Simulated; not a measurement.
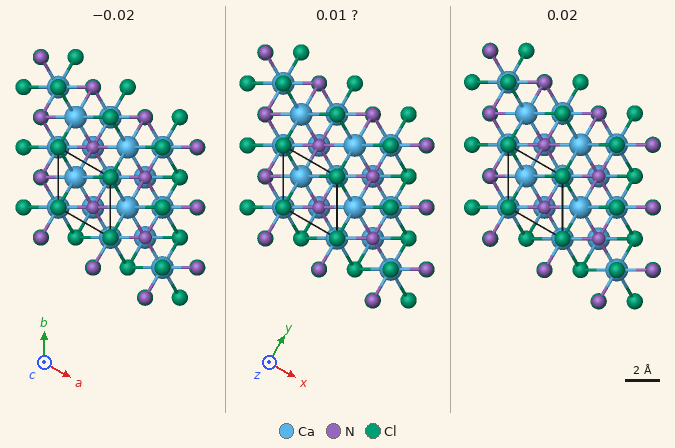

Energy scan for solid Ca₂NCl (R-3m), in which the cell is strained equally along x and y, with the atoms kept at their fractional coordinates. x, y and z are the Cartesian axes of the input. The picture is a ball-and-stick view of the conventional cell (3 times the calculation's cell), repeated 2 × 2 × 1 with one cell outlined, seen along the c axis. Lengths and directions refer to the drawn axes.

Theory: DFT PBE, scalar-relativistic, plane waves, PAW. Set-up: plane-wave cutoff 420 eV; k-point mesh 9 × 9 × 9; occupations gaussian; smearing width 0.05 eV; no spin polarisation. Energies (free energies at the smearing named) are counted from the cell as listed in its source, which wasn't relaxed.

```json
{"strain": "−0.0200", "E − E(ref) (meV/atom)": "11.4"}
{"strain": "−0.0150", "E − E(ref) (meV/atom)": "6.9"}
{"strain": "−0.0100", "E − E(ref) (meV/atom)": "3.5"}
{"strain": "−0.0050", "E − E(ref) (meV/atom)": "1.2"}
{"strain": "0.0000", "E − E(ref) (meV/atom)": "0.0"}
{"strain": "0.0050", "E − E(ref) (meV/atom)": "−0.2"}
{"strain": "0.0100", "E − E(ref) (meV/atom)": "?"}
{"strain": "0.0150", "E − E(ref) (meV/atom)": "2.2"}
{"strain": "0.0175", "E − E(ref) (meV/atom)": "3.4"}
{"strain": "0.0200", "E − E(ref) (meV/atom)": "4.8"}
```

One row is withheld. What is its energy?

A straight line between the two neighbours gives 1.0 meV/atom. A cubic through the four nearest rows (0.0000, 0.0050, 0.0150, 0.0175) gives, with Lagrange weights, (−0.1429)(0.0) + (0.6000)(−0.2) + (1.0000)(2.2) + (−0.4571)(3.4) = 0.5 meV/atom. The calculation gives 0.5 meV/atom, so the cubic is right to the digits shown and the straight line 0.5 meV/atom too high, as the curve bends upwards here.

The whole profile:

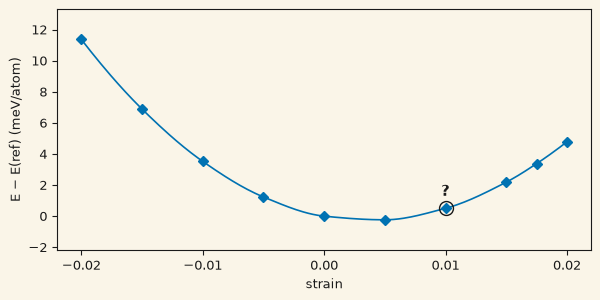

Time and hardware: 10 of the runs behind this (PBE single point; inputs of 4 atoms) took 4.7 to 5.8 s of wall time each (median 5.3 s), on one thread (processor not recorded). The program was a development build.
